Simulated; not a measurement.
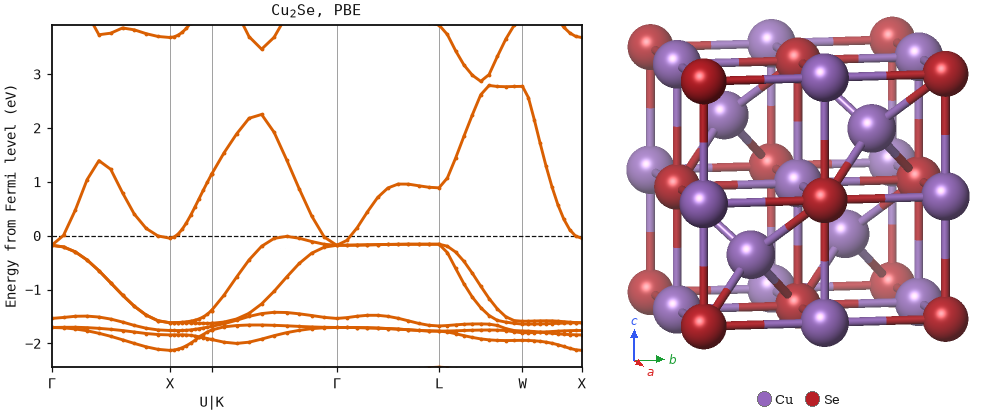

Band structure, beside the structure. Energies are counted from the Fermi level.

The material is Cu₂Se, space group F-43m (No. 216), 3 atoms in the primitive cell, relaxed with r2SCAN; cubic a = 5.739 Å.

Method: PBE, built-in PAW set, no spin polarisation, no spin-orbit coupling, 8×8×8 k mesh, 420 eV cutoff, Fermi-Dirac smearing of 0.02 eV.

### Metal, semiconductor or insulator?

A metal: bands cross the Fermi level along this path.

### Which levels at W lie nearest to the Fermi level?

At W the nearest levels lie 1.59 eV below and 2.77 eV above the Fermi level.

Spin-orbit coupling is left out, which matters for Se. The bands overlap only a little at an even electron count, and semilocal functionals can close small gaps, so the real material need not be a metal. The cell is at 3 GPa in this functional. Bands are joined in order of energy, so crossings between the computed points show as kinks or gaps.

Timing: the PBE band structure behind this (3 atoms in its input) took 4.8 s of wall time on 2 threads of Arm Neoverse V1. Launch command: `dft run input.yaml --threads 2 --pin off --max-ram 2211MiB --backend cpu --events-out ev --progress --plain --runs-dir out`. The host was shared, and the program was a development build.
